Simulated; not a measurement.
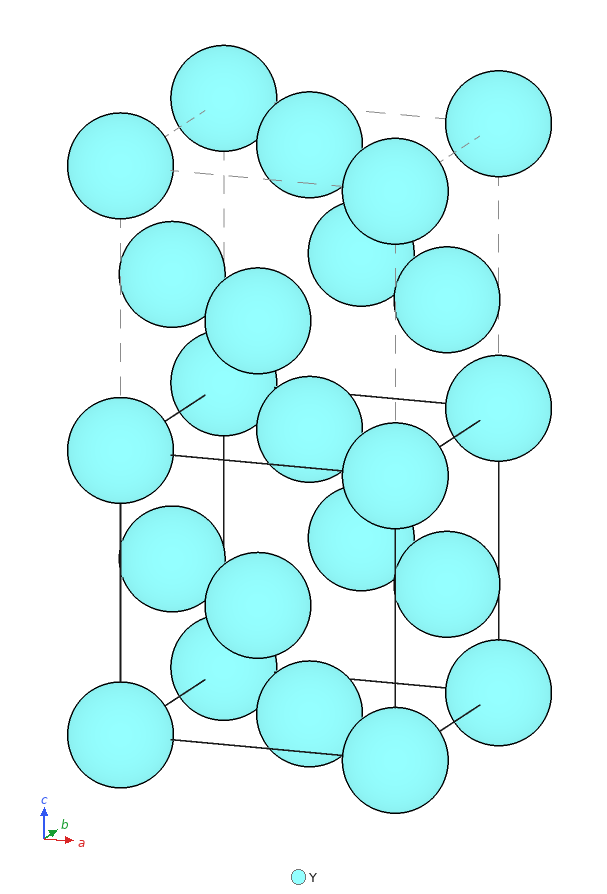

The figure gives a spheres-only picture of the atoms, viewed slightly off an axis. The conventional unit cell (solid box) is repeated to 1×1×2 cells. Cell: a = 5.034 Å, b = 5.034 Å, c = 5.034 Å, α = 90.00°, β = 90.00°, γ = 90.00°.

Notes on the structure:

- The element is yttrium.
- Its lattice is face-centred cubic, its space group Fm-3m (No. 225).
- Prototype: face-centred cubic (Cu type).
- The cell holds four atoms.
- Y is coordinated by twelve Y in a cuboctahedral arrangement at about 3.6 Å.

The model was built from a structure as deposited in the Crystallography Open Database. The cell was then strained or its atoms displaced on purpose. The program was used for an electronic-structure calculation on it.

Time and hardware: the PBEsol single point behind this took 4.2 s on one thread (processor not recorded). The program was a development build.
